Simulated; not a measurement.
**Run report: C35H8, geometry relaxation (part 1 of 3)**

The run: geometry relaxation of C35H8 (slab, 43 atoms in the cell). Method and program: DFT PBE+D3(BJ), scalar-relativistic, plane waves, PAW, no spin polarisation.

The structure derives from an entry of the Crystallography Open Database. The input holds or restrains some coordinates. It belongs to a series of runs on one base structure; here: 1 propane a cell, upright, over a top C site. Figures and captions count atoms from 1; the log counts them from 0 in places.

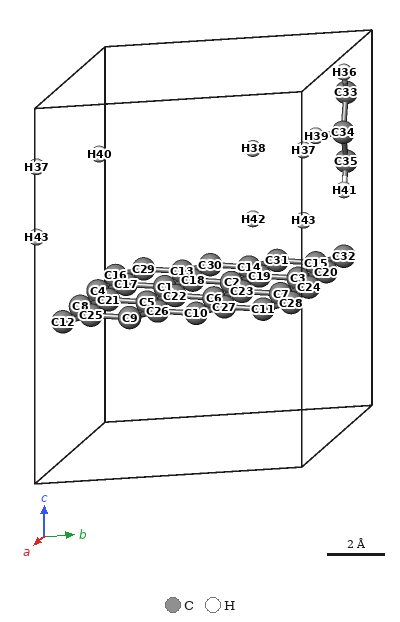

The starting structure (ball-and-stick view of the cell of the calculation, with the vacuum cut short, seen slightly off an axis; bonded neighbours outside the cell are drawn too; atoms are numbered from 1 in the order of the input). An atom can appear more than once, as a periodic image. Near neighbours in the periodic cell (some may lie outside the picture): C has 3 C at 1.42 Å; C has 1 C at 1.53 Å and 3 H at 1.11 Å; C has 2 C at 1.53 Å and 2 H at 1.11 Å; H has 1 C at 1.11 Å.

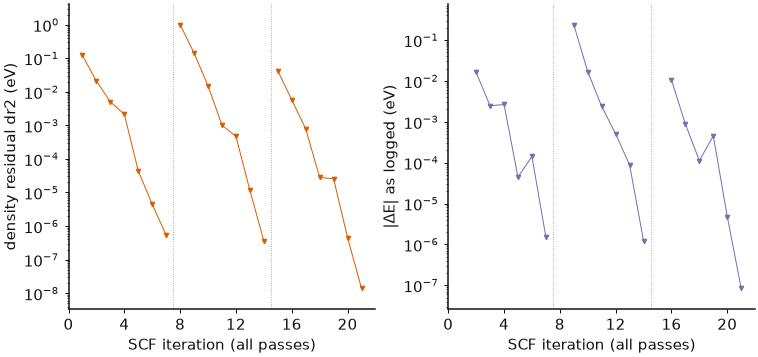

Convergence of the self-consistent field: density residual dr2 and size of the energy change against the SCF iteration. The dotted lines part the SCF passes of the relaxation: geometry steps, rejected trials and re-solves on a re-selected basis. The passes take 7, 7 and 7 iterations.

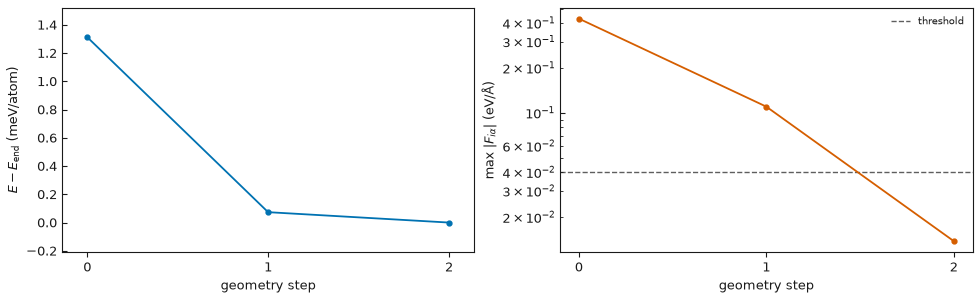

Progress of the restrained relaxation, step by step (the first geometry is step 0 here and step 1 in the log).

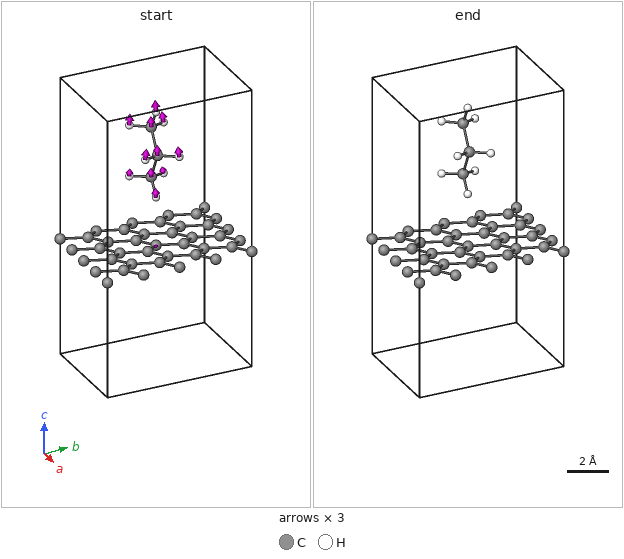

Before (left) and after (right) the restrained relaxation, at one scale (ball-and-stick view of the cell of the calculation, with the vacuum cut short (origin shifted), seen slightly off an axis). The pink arrows give the displacements, magnified 3 times. The largest move is that of H36, 0.21 Å. By element the largest moves are H 0.21 Å, C 0.18 Å. The cell stays as it was. Among the contacts that change: C33–H36 1.110 → 1.099 Å. Among the angles that change: H39–C34–H40 108.4° → 105.9°, C34–C33–H36 109.5° → 111.8°. The energy falls by 1.3 meV per atom in 2 geometry steps. Largest force component: 0.43 eV/Å at the start, 0.014 eV/Å at the end. (Atoms are counted from 1 in the order of the input.)

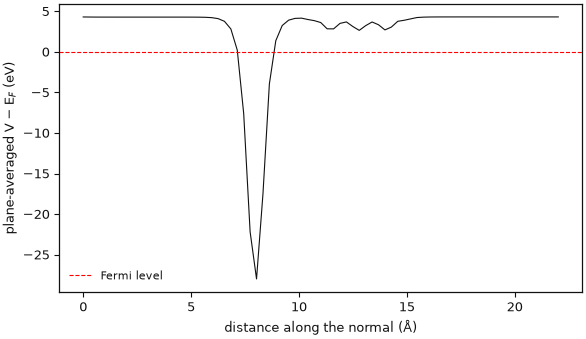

Plane average of the electrostatic potential energy of an electron across the cell, from the Fermi level. The vacuum level lies 4.30 eV above the Fermi level on the upper side and 4.28 eV on the lower.

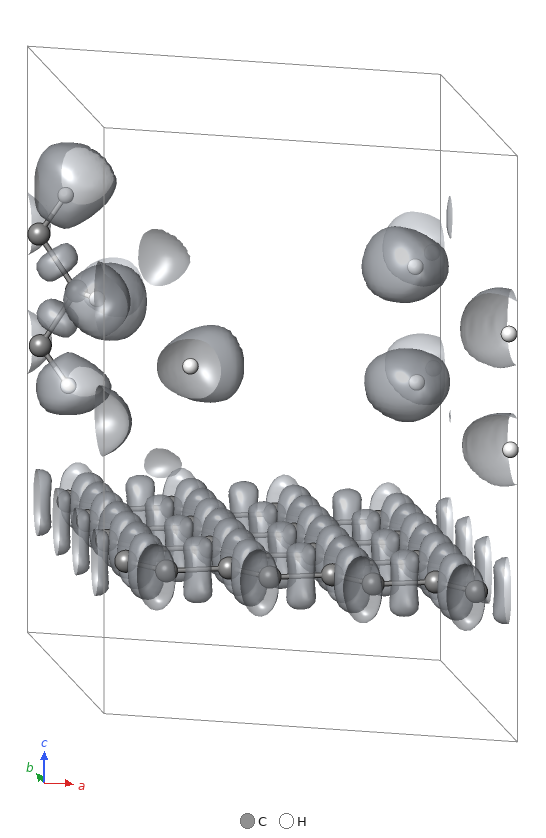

Isosurface of the electron localisation function at 0.75 (grey), seen slightly off an axis. Core shells and regions of very low density are left out. Sticks mark near contacts. Along the contacts the grid gives the following. C–H (1.10 Å): the ELF climbs to about 1 towards the hydrogen, as it does in any bond to H (a covalent bond by its length). The plotted fields are those of the smooth pseudo-waves, so they aren't physical inside the PAW spheres.

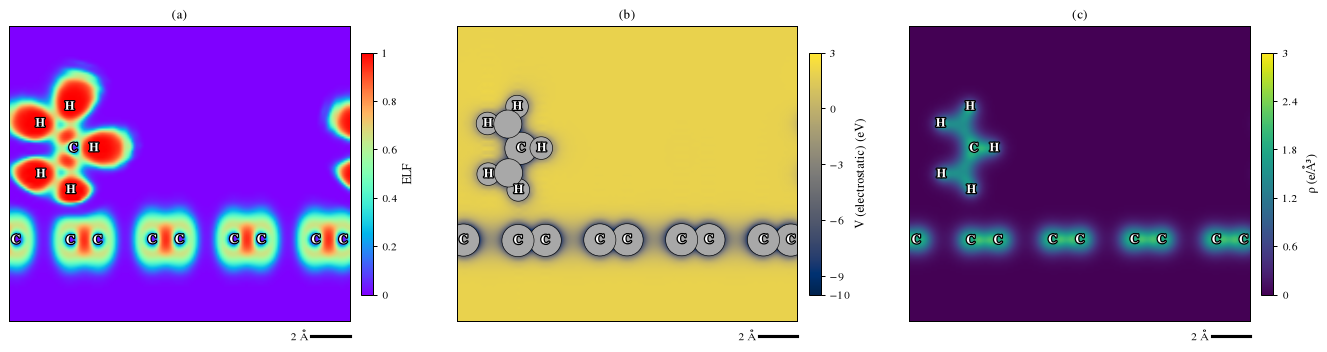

(a) ELF; (b) electrostatic potential (local pseudopotential plus Hartree) felt by an electron; (c) valence electron density on the (110) plane of the calculation cell, a cut from vacuum to vacuum. Grey discs, where drawn, cover atomic cores. Atoms in the plane: C and H. The density dies away to nearly zero in the vacuum.

These pictures come from the run below.

**The input**
```yaml
crystal:
  lattice:
    - [9.8601980332, 0.0, 0.0]
    - [-4.9300990166, 8.5391819831, 0.0]
    - [0.0, 0.0, 22.3149100064]
  atoms:
    - { symbol: C, position: [0.4166666667, 0.3333333333, 0.3585046948] }
    - { symbol: C, position: [0.4166666667, 0.5833333333, 0.3585046948] }
    - { symbol: C, position: [0.4166666667, 0.8333333333, 0.3585046948] }
    - { symbol: C, position: [0.4166666667, 0.0833333333, 0.3585046948] }
    - { symbol: C, position: [0.6666666667, 0.3333333333, 0.3585046948] }
    - { symbol: C, position: [0.6666666667, 0.5833333333, 0.3585046948] }
    - { symbol: C, position: [0.6666666667, 0.8333333333, 0.3585046948] }
    - { symbol: C, position: [0.6666666667, 0.0833333333, 0.3585046948] }
    - { symbol: C, position: [0.9166666667, 0.3333333333, 0.3585046948] }
    - { symbol: C, position: [0.9166666667, 0.5833333333, 0.3585046948] }
    - { symbol: C, position: [0.9166666667, 0.8333333333, 0.3585046948] }
    - { symbol: C, position: [0.9166666667, 0.0833333333, 0.3585046948] }
    - { symbol: C, position: [0.1666666667, 0.3333333333, 0.3585046948] }
    - { symbol: C, position: [0.1666666667, 0.5833333333, 0.3585046948] }
    - { symbol: C, position: [0.1666666667, 0.8333333333, 0.3585046948] }
    - { symbol: C, position: [0.1666666667, 0.0833333333, 0.3585046948] }
    - { symbol: C, position: [0.3333333333, 0.1666666667, 0.3585768441] }
    - { symbol: C, position: [0.3333333333, 0.4166666667, 0.3585768441] }
    - { symbol: C, position: [0.3333333333, 0.6666666667, 0.3585768441] }
    - { symbol: C, position: [0.3333333333, 0.9166666667, 0.3585768441] }
    - { symbol: C, position: [0.5833333333, 0.1666666667, 0.3585768441] }
    - { symbol: C, position: [0.5833333333, 0.4166666667, 0.3585768441] }
    - { symbol: C, position: [0.5833333333, 0.6666666667, 0.3585768441] }
    - { symbol: C, position: [0.5833333333, 0.9166666667, 0.3585768441] }
    - { symbol: C, position: [0.8333333333, 0.1666666667, 0.3585768441] }
    - { symbol: C, position: [0.8333333333, 0.4166666667, 0.3585768441] }
    - { symbol: C, position: [0.8333333333, 0.6666666667, 0.3585768441] }
    - { symbol: C, position: [0.8333333333, 0.9166666667, 0.3585768441] }
    - { symbol: C, position: [0.0833333333, 0.1666666667, 0.3585768441] }
    - { symbol: C, position: [0.0833333333, 0.4166666667, 0.3585768441] }
    - { symbol: C, position: [0.0833333333, 0.6666666667, 0.3585768441] }
    - { symbol: C, position: [0.0833333333, 0.9166666667, 0.3585768441] }
    - { symbol: C, position: [0.0124998688, 0.906564256, 0.6205675937] }
    - { symbol: C, position: [0.1056769302, 0.9198590326, 0.5641210295] }
    - { symbol: C, position: [0.0124998688, 0.906564256, 0.5076744653] }
    - { symbol: H, position: [0.0833333333, 0.9166666667, 0.6607649326] }
    - { symbol: H, position: [-0.0165449326, 1.001832807, 0.6218447667] }
    - { symbol: H, position: [-0.0974943066, 0.7914589454, 0.6218447667] }
    - { symbol: H, position: [0.1357643018, 0.8252417238, 0.5641210295] }
    - { symbol: H, position: [0.2163063522, 1.0345282951, 0.5641210295] }
    - { symbol: H, position: [0.0833333333, 0.9166666667, 0.4674726451] }
    - { symbol: H, position: [-0.0974943066, 0.7914589454, 0.506392811] }
    - { symbol: H, position: [-0.0165449326, 1.001832807, 0.506392811] }
basis:
  ecutwfc: 420
kpoints:
  mp_grid: { grid: [2, 2, 1] }
hamiltonian:
  xc: pbe
  dispersion: d3bj
scf:
  occupations: { method: gaussian, width: 0.05 }
output:
  forces: true
  eigenvalues: true
  write_density: true
  write_potential: true
  elf: true
  volumetric_format: npy
relax:
  adjacent_minimum: "off"
  f_tol: 0.04
  max_steps: 100
  constraints: [{ sites: [0] }]
efield:
  axis: 3
  dipole_correction: true
  ramp_width: 0.04
```

Launch command:
```bash
dft run input.yaml --threads 4 --pin off --max-ram 10240MiB --backend cpu --events-out ev --progress --plain --runs-dir out
```

**Output**
```
Engine: dft, x86_64-unknown-linux-gnu
Pseudopotentials: kind: paw
Pseudopotential: C, paw, valence charge 4, recommended cutoff 420 eV (normal), C.paw
Pseudopotential: H, paw, valence charge 1, recommended cutoff 420 eV (normal), H.paw
Functional definition: PBE
  parameter kappa = 0.804
  parameter beta = 0.06672455060314922
  exchange = pbe_x(kappa = kappa, mu = beta*pi^2/3)
  correlation = pbe_c(beta = beta)
Crystal: 43 atoms, lattice volume = 1878.871 Å³
Basis set: ecut = 420 eV, 36747 PW (Γ), exchange–correlation on 144×144×300 points (8 copies of the dense FFT grid, shifted against one another)
Bands: 117, of which v1, the nominal top of the filled ones, is band 74 counted from 1 (73 counted from 0)
Symmetry: 1 space group operations
Space group: P1 (ITA 1), of the structure as read, at distance tolerance 1.2e-4 Å
k-points: 4
Non-local potential: C, projectors of the file, l = 0: 2, l = 1: 2, l = 2: 1
Non-local potential: H, projectors of the file, l = 0: 2, l = 1: 1
PAW form: soft (Blöchl's): semilocal exchange-correlation on the pseudo side does not see the compensation charge
PAW one-centre angular grid: C, 110 points (default); XC on 64 Gauss nodes
PAW one-centre angular grid: H, 110 points (default); XC on 64 Gauss nodes
Initial density: superposition of atomic densities (neutral atoms: chi_scale 0, normalization atom), corrected by the library's trained network
Initial wavefunctions: pseudopotential atomic-orbital guess
Functional: x = pbe(κ = 0.804, μ = 0.2195149727645171), c = pbe(β = 0.06672455060314922)
SCF iter   1: F=—  HF=-8915.346609 eV  |F-HF|=—  |Δ(HF+E_count)|=         —  Δρ=1.95e-3  dr2=1.21e-1  ethr=1.77e-3  p=0.044 e·Å  D=4.26e-3 V/Å  ΔV_dip=-0.10 eV  dr2_dipole=7.00e-4  V_vac-E_F(+/−)=4.29/4.39 eV  ⟨swp⟩=9.8  Hψ=2711  notcnv=0  defer=110
efield: sawtooth ramp at fractional position 0.9896 (placed from the atoms, in the widest stretch of the axis that holds none; the zero of the levels goes with the place), width 0.0400; the density the first Hamiltonian is built on has a dipole p = 0.044 e·Å; the dipole correction subtracts the counter field D = 4.26e-3 V/Å, which shifts the + side's vacuum level by -0.10 eV against the − side's; the planar-averaged density in the ramp window peaks in size at 3.8e-5 e/Å³
preconditioner: auto → Resta (q_TF=auto, 1.786 Å⁻¹)  ε∞=1.6  [insulator: Δε(μ)=1.963 eV  Ē_g=14.017 eV  σ=0.050 eV  W_gap=1.00  n_scr=174 (ndim 8)  ℏωp=10.4 eV  f_vac=0.757  D(μ)=0.00/eV (n_scr^D=0)  ε∞_Penn≈1.6  vacuum switching on, ρ_ref=1.4e-2 e/Å³]
SCF iter   2: F=—  HF=-8915.330374 eV  |F-HF|=—  |Δ(HF+E_count)|=   1.62e-2  Δρ=1.08e-3  dr2=2.09e-2  ethr=8.19e-5  p=-0.000 e·Å  D=-2.65e-5 V/Å  ΔV_dip=0.00 eV  dr2_dipole=3.67e-5  V_vac-E_F(+/−)=4.32/4.32 eV  ⟨swp⟩=2.0  Hψ=780  notcnv=0  defer=141
SCF iter   3: F=—  HF=-8915.332835 eV  |F-HF|=—  |Δ(HF+E_count)|=   2.46e-3  Δρ=3.89e-4  dr2=5.03e-3  ethr=1.41e-5  p=-0.013 e·Å  D=-1.27e-3 V/Å  ΔV_dip=0.03 eV  dr2_dipole=4.44e-6  V_vac-E_F(+/−)=4.32/4.29 eV  ⟨swp⟩=2.0  Hψ=576  notcnv=0  defer=141
SCF iter   4: F=—  HF=-8915.335487 eV  |F-HF|=—  |Δ(HF+E_count)|=   2.65e-3  Δρ=1.93e-4  dr2=2.15e-3  ethr=3.40e-6  p=-0.017 e·Å  D=-1.64e-3 V/Å  ΔV_dip=0.04 eV  dr2_dipole=2.13e-8  V_vac-E_F(+/−)=4.32/4.28 eV  ⟨swp⟩=2.2  Hψ=587  notcnv=0  defer=141
SCF iter   5: F=—  HF=-8915.335443 eV  |F-HF|=—  |Δ(HF+E_count)|=   4.44e-5  Δρ=6.21e-5  dr2=4.40e-5  ethr=1.45e-6  p=-0.018 e·Å  D=-1.69e-3 V/Å  ΔV_dip=0.04 eV  dr2_dipole=1.56e-7  V_vac-E_F(+/−)=4.32/4.28 eV  ⟨swp⟩=2.0  Hψ=508  notcnv=0  defer=141
SCF iter   6: F=—  HF=-8915.335585 eV  |F-HF|=—  |Δ(HF+E_count)|=   1.42e-4  Δρ=1.31e-5  dr2=4.49e-6  ethr=2.70e-8  p=-0.016 e·Å  D=-1.55e-3 V/Å  ΔV_dip=0.03 eV  dr2_dipole=2.79e-9  V_vac-E_F(+/−)=4.32/4.28 eV  ⟨swp⟩=40.5  Hψ=6845  notcnv=0
SCF iter   7: F=-8915.335586 eV  HF=-8915.335586 eV  |F-HF|=1.61e-7  |Δ(HF+E_count)|=   1.51e-6  Δρ=4.90e-6  dr2=5.33e-7  ethr=3.03e-9  p=-0.016 e·Å  D=-1.53e-3 V/Å  ΔV_dip=0.03 eV  dr2_dipole=3.27e-10  V_vac-E_F(+/−)=4.32/4.28 eV  ⟨swp⟩=19.2  Hψ=4106  notcnv=0
SCF 1 converged in 7 iterations: F = -8915.335586 eV  dr2 = 5.33e-7
  greatest PAW one-centre occupation: 0.673 electrons in one spin orbital (limit 2), on the C atom at site 31 (counted from 0), in its partial waves of l = 0
relax step   1: F+E_penalty+E_count = -8915.33558623 eV  Δ(F+E_penalty+E_count) = +0.000e0 eV  max|allowed force component| = 4.278e-1 eV/Å  Δτ_max = 0.0000 Å  (7 SCF iters, dr2 threshold 4.00e-5 eV, accepted)
Initial density: handed on by an earlier stage of this run
Initial wavefunctions: those handed on with the density
iter 1 solved again at ethr=6.53e-4 eV; its pass at ethr=3.10e-3 eV (dr2=9.67e-1 eV) is discarded
```

Cost: the PBE+D3(BJ) relaxation behind this (43 atoms in its input) needed 31 s of wall time on 4 threads of Intel Xeon 6975P-C (Granite Rapids), with a peak memory of 4.3 GiB. The host was shared, and the program was a development build.
